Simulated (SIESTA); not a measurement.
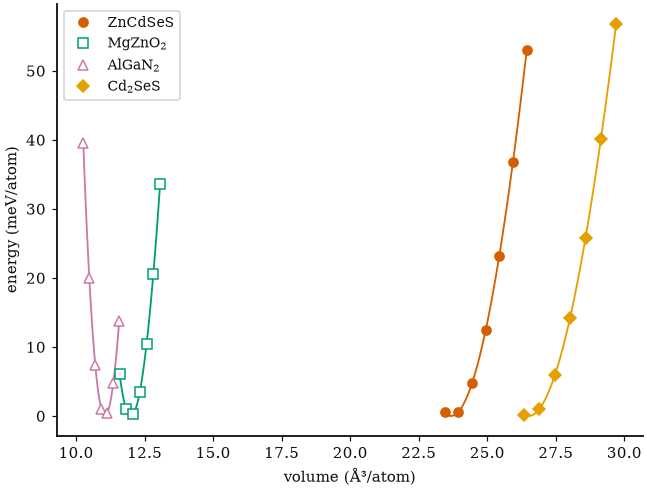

How it was computed, with SIESTA 5.4.2: DFT in numerical atomic orbitals with pseudopotentials, no spin polarisation; energies at scaled volumes of the given cell, shape and fractions fixed, counted from the fit's minimum, third-order Birch-Murnaghan fit. Level: PBEsol.

```json
{"setting": "occupations", "value": "Fermi–Dirac"}
{"setting": "smearing width", "value": "0.05 eV"}
{"setting": "potentials", "value": "PseudoDojo 0.4 standard, converted to PSML, two zetas on semicore shells"}
```

Energy against volume, with one curve for each compound, for AlGaN₂, Cd₂SeS, MgZnO₂ and ZnCdSeS (all in space group P3m1 (No. 156)).

Settings that differ: ZnCdSeS: k mesh 8×8×4; MgZnO2: k mesh 9×9×5; AlGaN2: k mesh 10×10×5; Cd2SeS: k mesh 7×7×4.

The fitted equilibrium volumes, smallest first, are AlGaN₂ 11.053, MgZnO₂ 11.994, ZnCdSeS 23.678, Cd₂SeS 26.510 Å³/atom. The fitted bulk moduli, smallest first, are Cd₂SeS 59.0, ZnCdSeS 65.4, MgZnO₂ 131.6, AlGaN₂ 195.9 GPa.

Caveats: mulliken charges of long orbitals; short basis over semicore shells (ZnCdSeS, MgZnO2); valence orbitals made in semicore potential (ZnCdSeS, MgZnO2); the atomic fractions, and in a volume scan the shape, are frozen while scaling, which makes layered, chain and framework solids too stiff.

Time and hardware: 4 timed runs behind this (PBEsol equation of state; inputs of 4 atoms) took 5 to 25 min of wall time each, on one thread of Arm Neoverse V1 or Intel Xeon 6975P-C (Granite Rapids). The hosts were shared with other jobs, which can slow a run.
